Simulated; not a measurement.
# Molecular dynamics of Si13O24 (part 2 of 2)

Continued. System: Si13O24 (defect cell, 37 atoms in the cell). Method: DFT PBE, scalar-relativistic, plane waves, PAW, PAW set soft_1, no spin polarisation; cutoff 420 eV, 1×1×1 k-mesh, Fermi–Dirac smearing of 0.02 eV. The structure derives from an entry of the Crystallography Open Database. It belongs to a series of runs on one base structure; here: dynamics from the last frame of the run before.

### What the program printed, continued
```
md step    51: t =    76.50 fs  T =  1404.1 K  F+E_penalty+E_count = -21908.79518680 eV  E_kin = 6.533871 eV  conserved = -21902.26131558 eV  (6 SCF iters)
md step    52: t =    78.00 fs  T =  1418.5 K  F+E_penalty+E_count = -21908.86567901 eV  E_kin = 6.600958 eV  conserved = -21902.26472061 eV  (6 SCF iters)
md step    53: t =    79.50 fs  T =  1490.3 K  F+E_penalty+E_count = -21909.21264941 eV  E_kin = 6.935012 eV  conserved = -21902.27763788 eV  (6 SCF iters)
md step    54: t =    81.00 fs  T =  1578.0 K  F+E_penalty+E_count = -21909.63581794 eV  E_kin = 7.342839 eV  conserved = -21902.29297890 eV  (6 SCF iters)
md step    55: t =    82.50 fs  T =  1632.9 K  F+E_penalty+E_count = -21909.89856173 eV  E_kin = 7.598486 eV  conserved = -21902.30007606 eV  (6 SCF iters)
md step    56: t =    84.00 fs  T =  1630.3 K  F+E_penalty+E_count = -21909.88251701 eV  E_kin = 7.586555 eV  conserved = -21902.29596162 eV  (6 SCF iters)
md step    57: t =    85.50 fs  T =  1580.1 K  F+E_penalty+E_count = -21909.63832599 eV  E_kin = 7.352772 eV  conserved = -21902.28555381 eV  (6 SCF iters)
md step    58: t =    87.00 fs  T =  1513.9 K  F+E_penalty+E_count = -21909.31979408 eV  E_kin = 7.044499 eV  conserved = -21902.27529464 eV  (6 SCF iters)
md step    59: t =    88.50 fs  T =  1465.1 K  F+E_penalty+E_count = -21909.08675750 eV  E_kin = 6.817586 eV  conserved = -21902.26917117 eV  (6 SCF iters)
md step    60: t =    90.00 fs  T =  1455.0 K  F+E_penalty+E_count = -21909.03893441 eV  E_kin = 6.770726 eV  conserved = -21902.26820825 eV  (9 SCF iters)
md step    61: t =    91.50 fs  T =  1487.2 K  F+E_penalty+E_count = -21909.19266129 eV  E_kin = 6.920255 eV  conserved = -21902.27240640 eV  (6 SCF iters)
md step    62: t =    93.00 fs  T =  1547.1 K  F+E_penalty+E_count = -21909.47975419 eV  E_kin = 7.199053 eV  conserved = -21902.28070094 eV  (6 SCF iters)
md step    63: t =    94.50 fs  T =  1607.9 K  F+E_penalty+E_count = -21909.77048346 eV  E_kin = 7.482109 eV  conserved = -21902.28837462 eV  (6 SCF iters)
automatic band count: iteration 1 solves 113 bands in place of 135: the levels show a gap, and the empty bands left out lie too high to hold charge; the band table lists the bands solved (type scf.n_extra_bands for more)
preconditioner: auto → Resta (q_TF=auto, 2.356 Å⁻¹)  ε∞=3.9  [insulator: Δε(μ)=1.819 eV  Ē_g=13.937 eV  σ=0.020 eV  W_gap=1.00  n_scr=102 (ndim 8)  ℏωp=23.9 eV  f_vac=0.104  D(μ)=0.00/eV (n_scr^D=0)  ε∞_Penn≈3.9]
md step    64: t =    96.00 fs  T =  1645.2 K  F+E_penalty+E_count = -21909.94592563 eV  E_kin = 7.655896 eV  conserved = -21902.29003004 eV  (5 SCF iters)
```

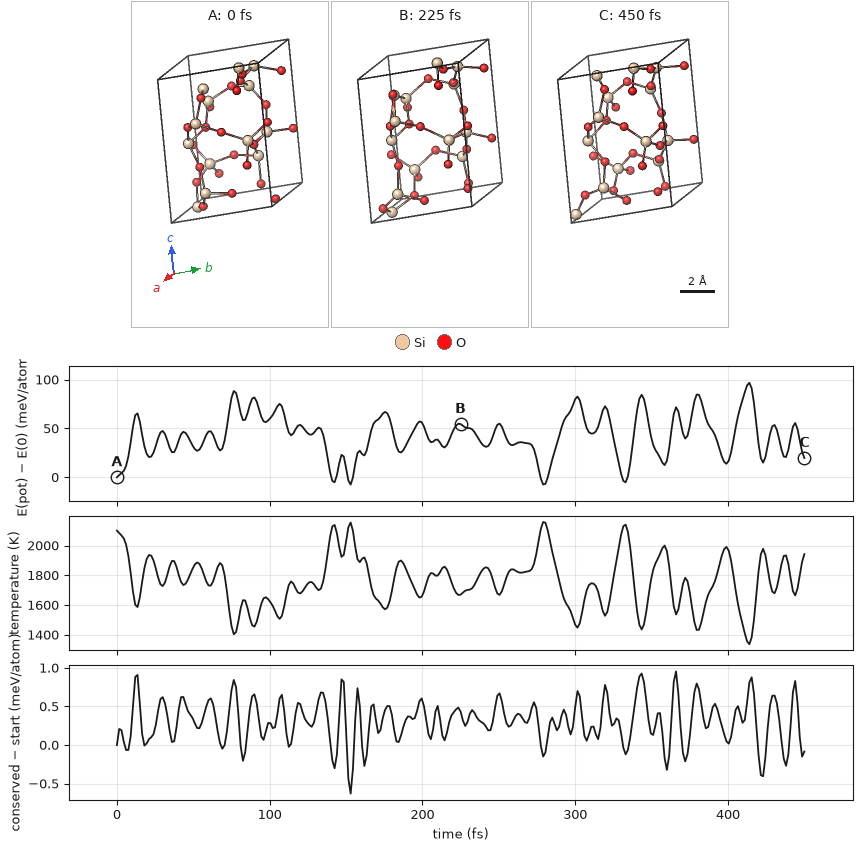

**Figure 1.** Frames of the molecular dynamics (ball-and-stick, simulation cell, seen slightly off an axis) above the curves, on which the letters mark them. The trajectory kept here has 301 frames over 450 fs. The temperature starts at 2100 K, ranges from 1337 to 2158 K and averages 1753 K over the second half. The potential energy ends 19.8 meV/atom above its first value. The conserved quantity stays within 1.6 meV/atom. With the common drift removed, the root-mean-square displacement is 0.70 Å, and O34 has moved furthest (1.46 Å).

```
automatic band count: iteration 1 solves 113 bands in place of 135: the levels show a gap, and the empty bands left out lie too high to hold charge; the band table lists the bands solved (type scf.n_extra_bands for more)
preconditioner: auto → Resta (q_TF=auto, 2.356 Å⁻¹)  ε∞=4.0  [insulator: Δε(μ)=1.811 eV  Ē_g=13.917 eV  σ=0.020 eV  W_gap=1.00  n_scr=102 (ndim 8)  ℏωp=23.9 eV  f_vac=0.103  D(μ)=0.00/eV (n_scr^D=0)  ε∞_Penn≈4.0]
  greatest PAW one-centre
[...]
E sigma→0 (E₀):  -21911.333284 eV
Fermi energy:    6.162676 eV
--- Per-component energies (eV) ---
  E_band       = -770.681114
  E_kinetic    = 4705.682894
  E_local      = -11934.957182  (includes V_loc(G=0)·N_el)
  E_nonlocal   = 1547.153942
  E_hartree    = 4420.141673
  E_xc         = -2468.785618
  E_vxc        = -2835.328768  (∫ρ·V_xc dr)
  E_paw        = -10581.348121  (= ΣΔE_a)
  E_vpaw       = -1093.532726  (= ΣTr[D̂ρ^β])
  E_aug_tail   = 0.019604  (compensation charges beyond the density's cutoff)
  E_ewald      = -7599.240476
  E_smearing   = -0.000000  (= −TS)
  E_closure    = 0.000000  (closes the sum)
  Σ components = -21911.333284   (vs F -21911.333284, Δ=0.00e0)
--- Forces (eV/Å), atoms counted from 1 ---
  atom   1  Si    -0.47467577    -1.25366548     3.47694867
  atom   2  Si     0.38462248     0.80807918    -2.28195629
  atom   3  Si     1.40309374     0.08125240     2.85755009
  atom   4  O     -0.53730489     0.23325416     0.54659510
  atom   5  O     -0.88682573    -1.67086338    -0.04589615
  atom   6  O      2.21218099     2.19585035    -5.01484783
  atom   7  O      2.59563303    -2.25042299     2.31088598
  atom   8  O     -1.35274549    -1.04346390    -1.64448165
  atom   9  O     -2.55084916     0.09490162    -1.59097040
  atom  10  Si     3.73752823    -4.63628591    -4.00000022
  atom  11  Si    -0.39183892     1.00946657    -1.95719725
  atom  12  Si     6.32527391     3.57447524     2.71484779
  atom  13  O     -2.73331531     5.22103680     3.28494865
  atom  14  O     -3.80586113     0.02339014     1.19425898
  atom  15  O     -1.49903421    -0.88169488     0.48039499
  atom  16  O      0.25532302    -2.23299770     1.23597050
  atom  17  O     -3.38863152    -0.40498827    -2.00370063
  atom  18  O     -0.33035058    -1.43443356    -1.30458957
  atom  19  Si     1.56933451     5.34002601     0.79218371
  atom  20  Si     0.39676538     2.09122232     1.25263259
  atom  21  Si     1.05525373    -0.40897254    -2.55249653
  atom  22  O      0.52463073    -1.33047562    -2.50582532
  atom  23  O     -1.17093983    -0.22534227     1.31905560
  atom  24  O      1.31394530     0.79316317    -1.44038109
  atom  25  O      0.40423379    -1.28629038     0.03723230
  atom  26  O     -1.44144482    -1.30375146    -1.15762907
  atom  27  O     -0.81953040    -0.04622386     0.86981081
  atom  28  Si     3.81986322     1.58135186     7.05337834
  atom  29  Si    -0.47539345    -1.65845669     1.56297499
  atom  30  Si     1.15641686    -5.42562386    -5.24647387
  atom  31  O     -1.54866876    -1.20990296     1.00477670
  atom  32  O      1.74796508    -0.52728837    -0.41668240
  atom  33  O     -1.36212128    -1.09108815     0.92704283
  atom  34  O     -1.29237873     3.18158574    -1.20502315
  atom  35  O     -0.32581634     1.60273848    -1.45062590
  atom  36  O     -2.57426860     2.01746316     3.34324111
  atom  37  Si     0.05992936     0.47296973    -0.44596188
  max |Σ_I F_I| component: 9.46e-6 eV/Å
--- MD trajectory: 300 steps, t = 0.0 → 450.0 fs ---
  final state: T = 1942.2 K   F+E_penalty+E_count = -21911.33328375 eV   E_kin = 9.037675 eV
  conserved energy: peak-to-peak 5.858e-2 eV (1.583e-3 eV/atom) over 450.0 fs
```

### Trajectory as extended XYZ (Å, eV, eV/Å), 3 of the 301 frames kept, from step=0 to step=300
```
37
Lattice="-2.4986 4.3277 5.4571 4.9972 0.0000 5.4571 4.9972 8.6554 0.0000" Properties=species:S:1:pos:R:3:forces:R:3 step=0 time_fs=0.0 energy=-21912.06457 temperature=2100.0
Si    0.1717    4.8806    6.2560    1.4323  -2.5267  -3.7474
Si    1.6716    3.1780    2.1438    4.2131  -3.4161  -3.6424
Si    4.3684   11.4121    3.9403    5.7219  -2.3815   4.7903
O    -0.7616    5.9517    6.8589   -2.1633   0.7298   1.8283
O     0.3284    3.3530    2.8404    0.5584   2.4724  -0.7808
O     3.0993    1.6464    4.9887    2.5735   1.2268  -1.6900
O     6.6943    3.9731    6.1187   -0.3219  -1.6906   3.9925
O     3.0896    3.0486    2.9133   -1.6102   0.8222  -2.1566
O    -0.4016    3.5706    5.3438    0.3253   1.5729   1.3462
Si    2.4630    9.1074    6.1055   -0.3118  -0.5534   1.3223
Si    4.0390    7.0005    2.4934   -2.1087   1.5065  -1.5556
Si    1.4322    6.9027    4.1524    4.3172   0.3657   0.1616
O     1.4334   10.0767    6.8120    0.4202   0.2556   0.0665
O     2.8662    6.4080    3.4502   -0.0094  -0.5246   0.6507
O     6.4364    5.7783    4.9709   -2.6570  -0.5507   2.0721
O     8.3951    8.2928    6.8156   -0.1903  -0.1769   0.3934
O     5.6786    6.8928    2.7754   -1.2075   0.3512  -1.4395
O     2.0103    8.3197    4.7938   -2.9468  -1.1935  -1.0492
Si    5.3807    4.8712    5.8355   -1.3227  -1.3991  -4.2547
Si    4.1092    6.8041    7.7624   -1.3485   2.1359   0.7715
Si    4.1177    2.6213    4.0287   -2.0085   0.4038   2.5290
O     4.2600    5.5401    6.7743    0.6036   0.0061   0.3673
O     3.0581    6.4615    9.0618    2.5188  -1.3140  -1.6934
O     0.9867    5.6907    5.0451   -0.3525   0.0670   0.6362
O     3.2657    7.9791    6.9260    1.3192  -2.3105   2.6223
O     5.6897    7.2135    8.2481   -4.5932   0.0744  -1.7201
O     4.3056    4.0631    4.7002    2.0990   1.7793   3.0822
Si    7.3755    9.3030    5.9674    0.8670  -0.5851   3.0591
Si    6.5409   11.4669    7.9896    3.0695   1.9862   0.4286
Si    6.4376    7.0731    4.1558    3.0383   2.5853  -0.5933
O     6.4737   10.2190    7.0211    1.1172  -1.2526  -1.1682
O     5.5189   11.1653    9.1156   -1.9319   1.3864   1.8584
O     3.7315    9.7669    5.4331    0.5810   2.0786   1.2503
O     1.3443    4.2419    7.1839   -0.1447  -0.3095   1.0321
O     8.0380   11.6896    8.8898  -10.9199   1.2930  -4.8804
O     6.2063    8.5230    5.1238   -0.5137  -2.8029  -2.3113
Si    9.2419    9.1178    9.5072    1.8869  -0.1116  -1.5781
37
Lattice="-2.4986 4.3277 5.4571 4.9972 0.0000 5.4571 4.9972 8.6554 0.0000" Properties=species:S:1:pos:R:3:forces:R:3 step=150 time_fs=225.0 energy=-21910.04752 temperature=1670.0
Si   -0.1965    5.0078    5.9846    0.6354  -1.8995  -1.8653
Si    1.6503    2.9579    2.6016    0.4716  -1.8088  -1.6544
Si    3.9148   11.4495    3.9997   -1.5820   0.8324   0.3769
O    -0.9583    5.9149    7.0096   -0.9617   2.6236   1.8583
O     0.5824    2.5311    3.9009    1.8985   1.7198  -1.9067
O     3.4824    1.1425    4.7484   -0.0604   0.7600  -0.2058
O     6.2157    4.2395    7.0931    0.0131   0.2306   0.4463
O     3.3557    3.1197    2.7705   -1.3917  -0.7764   2.9304
O    -1.3846    4.2115    5.0081    2.9990  -0.2180   0.5138
Si    2.5368    9.3978    6.2649    0.9547  -1.6492  -0.6328
Si    4.0587    7.2165    2.4246    2.5773  -0.1307   1.8044
Si    1.7115    6.9534    4.2005   -0.0282  -0.5493   0.9662
O     1.3139   10.1882    6.8346   -0.2444   1.7572   1.1898
O     3.1611    6.5519    3.6325   -0.8007  -1.8909  -0.1545
O     6.1343    5.3154    4.6069    3.1998   2.9096  -4.5438
O     8.6082    8.5816    7.1843   -1.8780  -0.0441  -3.1057
O     5.8246    7.5001    2.8226   -2.9166  -2.5430  -2.1327
O     2.1784    8.3697    4.9275   -2.3134   1.6224  -1.1328
Si    5.3507    4.8655    5.8101   -2.5469  -3.6993   5.4574
Si    4.1890    6.8075    7.7984   -0.9368   5.3151   1.4198
Si    4.2730    2.4852    4.1766   -3.0902  -4.5917  -5.5078
O     4.2851    5.8818    6.5906    1.6589  -3.0026  -3.6912
O     3.1581    6.3505    8.9142   -0.1137  -0.1159  -0.5164
O     0.9864    5.8772    5.0956   -0.8339  -1.4917   1.6845
O     3.4550    8.2303    6.7786    2.4511  -2.3533   4.8489
O     5.5532    7.3005    8.6332   -1.8102   0.5211  -3.2653
O     4.7104    3.4548    5.2078    0.1591   4.8170   4.5374
Si    7.5238    8.9796    5.8306    2.6322   1.2100   0.3270
Si    6.6849   11.4683    7.5229   -0.8097   2.2999   2.3880
Si    6.7437    6.6692    3.8280    0.4444   2.8702   2.9925
O     6.7470   10.1483    6.6411   -0.9921  -0.3424  -0.3572
O     5.8039   11.2870    9.0150    1.0150  -2.1183  -1.9243
O     3.5183   10.3821    5.4489    0.6772   0.0763   1.1770
O     0.7353    4.0023    6.8864    1.0244  -0.8586  -0.5988
O     8.1234   12.0556    8.1058   -0.7268   0.3151  -1.3854
O     6.7220    7.7887    5.1692   -0.7769  -0.5399   0.7585
Si    8.5872    9.1618    9.4279    2.0028   0.7434  -1.0963
37
Lattice="-2.4986 4.3277 5.4571 4.9972 0.0000 5.4571 4.9972 8.6554 0.0000" Properties=species:S:1:pos:R:3:forces:R:3 step=300 time_fs=450.0 energy=-21911.33328 temperature=1942.2
Si    0.3407    4.8335    5.7010   -0.4747  -1.2537   3.4769
Si    1.8665    2.7212    2.4550    0.3846   0.8081  -2.2820
Si    3.1186   12.1006    3.9880    1.4031   0.0813   2.8575
O    -0.1361    5.6941    7.0632   -0.5373   0.2333   0.5466
O     0.7521    2.5998    3.6089   -0.8868  -1.6709  -0.0459
O     3.2090    1.2013    4.8811    2.2122   2.1958  -5.0148
O     6.2756    3.7483    6.6938    2.5956  -2.2504   2.3109
O     3.1066    3.4542    3.2884   -1.3527  -1.0435  -1.6445
O    -0.7418    4.5409    4.6120   -2.5508   0.0949  -1.5910
Si    2.8670    9.3205    6.1101    3.7375  -4.6363  -4.0000
Si    4.1957    7.0126    2.2394   -0.3918   1.0095  -1.9572
Si    1.5472    6.9773    4.0461    6.3253   3.5745   2.7148
O     1.6966    9.8212    6.9117   -2.7333   5.2210   3.2849
O     3.1899    6.7145    3.4174   -3.8059   0.0234   1.1943
O     5.9114    5.4495    4.8695   -1.4990  -0.8817   0.4804
O     8.7478    8.2021    6.5484    0.2553  -2.2330   1.2360
O     5.6662    7.4464    2.9252   -3.3886  -0.4050  -2.0037
O     2.0620    8.4383    4.9708   -0.3304  -1.4344  -1.3046
Si    5.0867    4.4962    6.0453    1.5693   5.3400   0.7922
Si    3.9996    6.9199    7.8819    0.3968   2.0912   1.2526
Si    3.9253    2.5347    4.3363    1.0553  -0.4090  -2.5525
O     4.4956    5.5407    7.2771    0.5246  -1.3305  -2.5058
O     2.8447    6.5778    8.9680   -1.1709  -0.2253   1.3191
O     1.4511    5.7822    5.1247    1.3139   0.7932  -1.4404
O     3.6183    8.2739    7.1097    0.4042  -1.2863   0.0372
O     5.3498    7.5765    8.7024   -1.4414  -1.3038  -1.1576
O     3.9854    3.5210    5.5636   -0.8195  -0.0462   0.8698
Si    7.4219    8.9245    5.7856    3.8199   1.5814   7.0534
Si    6.3330   11.3272    7.5104   -0.4754  -1.6585   1.5630
Si    6.3938    6.8429    4.2094    1.1564  -5.4256  -5.2465
O     7.0757   10.0123    6.9450   -1.5487  -1.2099   1.0048
O     5.3322   11.1216    8.8322    1.7480  -0.5273  -0.4167
O     4.2519   10.1577    5.5746   -1.3621  -1.0911   0.9270
O     0.8715    3.3265    6.1700   -1.2924   3.1816  -1.2050
O     7.5614   12.2896    8.0001   -0.3258   1.6027  -1.4506
O     6.4960    7.8301    5.3170   -2.5743   2.0175   3.3432
Si    9.4980   10.0383    9.3625    0.0599   0.4730  -0.4460
```

### Results in brief

```json
{"quantity": "outcome", "value": "finished"}
{"quantity": "mean temperature over the second half", "value": "1753 K"}
{"quantity": "trajectory", "value": "300 steps, 450 fs"}
{"quantity": "ensemble", "value": "nve"}
{"quantity": "temperature in the input", "value": "2100.0 K"}
{"quantity": "time step", "value": "1.5 fs"}
{"quantity": "electrons treated", "value": "196"}
{"quantity": "potential energy (free energy of the electrons) (last step)", "value": "−21911.3333 eV"}
{"quantity": "Fermi energy (last step)", "value": "6.163 eV"}
{"quantity": "largest force (length of the vector) (last step)", "value": "8.176 eV/Å"}
{"quantity": "wall time", "value": "20 min"}
{"quantity": "peak memory", "value": "0.52 GiB"}
```

The input asks for low accuracy. The k-point mesh may be coarse for a cell of this size, so the results may not be converged. So short a trajectory is not equilibrated.

Hardware used: one thread of Arm Neoverse V1. The host was shared with other jobs. The program was a development build.
